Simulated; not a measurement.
System: LiMg, space group R-3m (No. 166).

Structure:
```yaml
crystal:
  lattice:
    - [3.09660, 0.00000, 0.00000]
    - [-1.54830, 2.68173, 0.00000]
    - [0.00000, 0.00000, 15.05126]
  atoms:
    - { symbol: Li, position: [0.00000, 0.00000, 0.00000] }
    - { symbol: Li, position: [0.66667, 0.33333, 0.33333] }
    - { symbol: Li, position: [0.33333, 0.66667, 0.66667] }
    - { symbol: Mg, position: [0.66667, 0.33333, 0.83333] }
    - { symbol: Mg, position: [0.33333, 0.66667, 0.16667] }
    - { symbol: Mg, position: [0.00000, 0.00000, 0.50000] }
```

Computed with an electronic-structure code: energy, stress and cell of a relaxed crystal along a series of strains, atoms and what the cell freedom names relaxed within the symmetry; plane waves with PAW datasets, Γ-centred k mesh; energies extrapolated to zero smearing. Level: PBEsol, no spin polarisation.

wave cutoff 420 eV; k mesh 15×15×4; occupations Gaussian; smearing width 0.1 eV; strain kind biaxial in the ab plane; cell freedom length and tilt of c free.

Describe the result: the energy change and volume change against strain. The strain takes the values −3, −2, −1, 0, 1, 2, 3 %.

The energy rises on both sides of the starting structure, which is therefore the lowest of these points. The energy change is 9.20 meV/atom at strain −3 % and 7.46 meV/atom at 3 %; the lowest computed point is at strain 0 % (0.00 meV/atom). The volume change rises from −5.42 % at strain −3 % to 5.21 % at 3 %. The solid is metallic at every point.

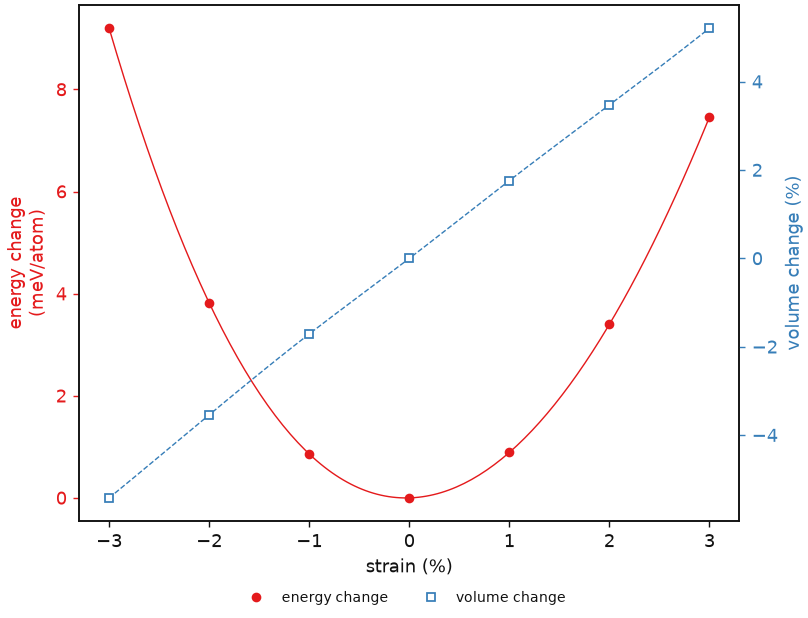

Wall time of the runs with 6 atoms in the input: PBEsol single point, 15 s; PBEsol cell relaxation (6 runs), 88 s to 2 min each. They ran on one thread (processor not recorded). This isn't a like-for-like benchmark. The program was a development build.
